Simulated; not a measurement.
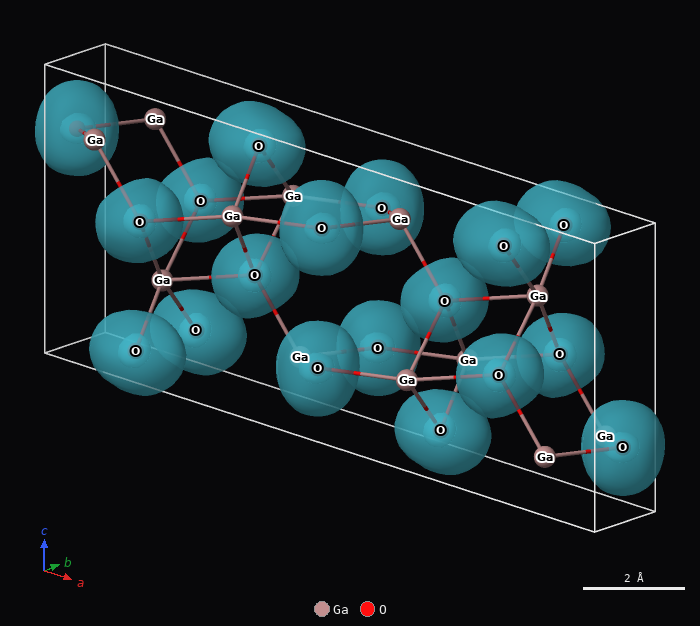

Figure 1: Ga2O3. Isosurface of the ELF at 0.65 (cyan), seen slightly off an axis. Core shells and regions of very low density are left out. Sticks mark near contacts.

Space group C2/m; a structure from a database of computed crystals, not necessarily the ambient phase.

The calculation used DFT PBEsol, scalar-relativistic, plane waves, PAW.

In a PAW calculation such maps are meaningful between the atoms, not at the nuclei.

Identify the bonds, lone pairs and shells in this picture.

Answer. The ELF exceeds this value in twelve regions wrapped around O (the valence shell of each), counted in one cell of 20 atoms. Regions shared between cells count once.

Values along the shortest contacts:
Ga–O (1.84 Å): the ELF peaks at about 0.80 in the valence shell of O, 0.6 Å from its nucleus, and is about 0.40 at the midpoint. Ga–O (1.94 Å): the ELF peaks at about 0.85 in the valence shell of O, 0.6 Å from its nucleus, and is about 0.35 at the midpoint.

Does the calculation make it a metal, or give it a gap?

Answer. It is gapped, with a Kohn–Sham gap of 2.2 eV on the k-point mesh, an upper bound to the gap of this method.

Cost: the PBEsol cell relaxation behind this (10 atoms in its input) took 15 s (wall time) on 8 threads of Arm Neoverse V2, with a peak memory of 0.8 GiB. Command: `dft run input.yaml --threads 8 --pin off --max-ram 16384MiB --backend cpu --events-out ev --progress --plain --runs-dir out`. The host was shared, and the program was a development build.
